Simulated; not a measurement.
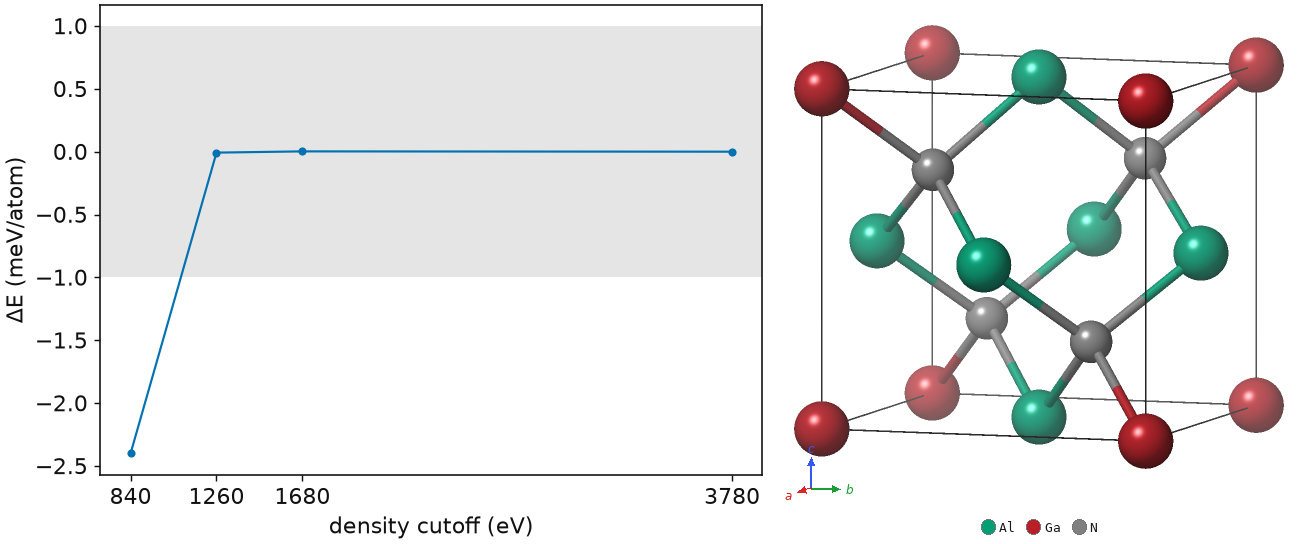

Beside the plot: the structure in its conventional cell.

Scan of the density cutoff.
The run: Al₃GaN₄ (P-43m, 8 atoms in the cell), by DFT PBE, scalar-relativistic, plane waves, PAW; cutoff 420 eV, 6×6×6 k-mesh, Gaussian smearing of 0.02 eV.
ΔE is the free energy less its value at the largest setting, 3780 eV.
Dashed lines or grey bands mark the tolerance: 1 meV/atom.

Q: What is enough for the free energy to 1 meV/atom?

A: The free energy is within 1 meV/atom of the largest setting's value from 1260 eV on. It is off by −2.4 meV/atom at 840 eV.

Run times: 4 timed runs behind this (PBE single point) needed 3.8 to 5.6 s of wall time each, on 2 threads of Intel Xeon at 2.5 GHz (Skylake/Cascade Lake). Shared hosts; development build.
